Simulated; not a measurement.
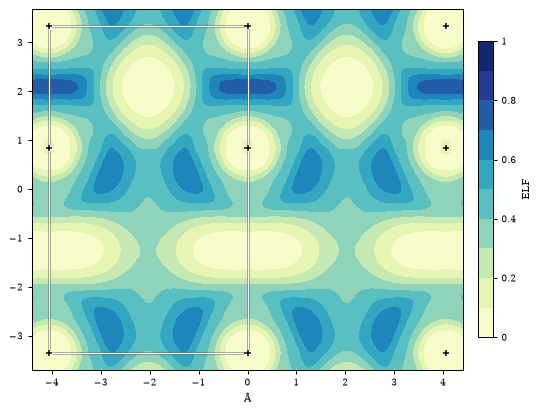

The ELF on a plane through atoms (crosses mark nuclei in the plane).

Method: Kohn-Sham DFT of a periodic cell, PBE, built-in PAW.

Candidates:
A. Ge, a = 4.06 Å, b = 4.06 Å, c = 6.69 Å, α = 90.00°, β = 90.00°, γ = 120.00°. Space group P6₃/mmc; a cell that goes back to a database of computed crystals (as listed there, or changed since), not necessarily the ambient phase.
B. BN, a = 2.55 Å, b = 2.55 Å, c = 4.23 Å, α = 90.00°, β = 90.00°, γ = 120.00°. Space group P6₃mc; a cell that goes back to a database of computed crystals (as listed there, or changed since), not necessarily the ambient phase.

Which system is this?

Candidate A: Ge on the (010) plane of the conventional cell, which holds Ge. Ge–Ge (2.51 Å): the ELF peaks at about 0.80 between the atoms (a shared electron pair).

Wall-clock times with 4 atoms in the input: PBE single point, 1.8 s; PBE cell relaxation, 19 s. They ran on one thread of Intel Xeon at 2.3 GHz. Each time covers all that its run computed. The hosts were shared, so the times are rough. The program was a development build.
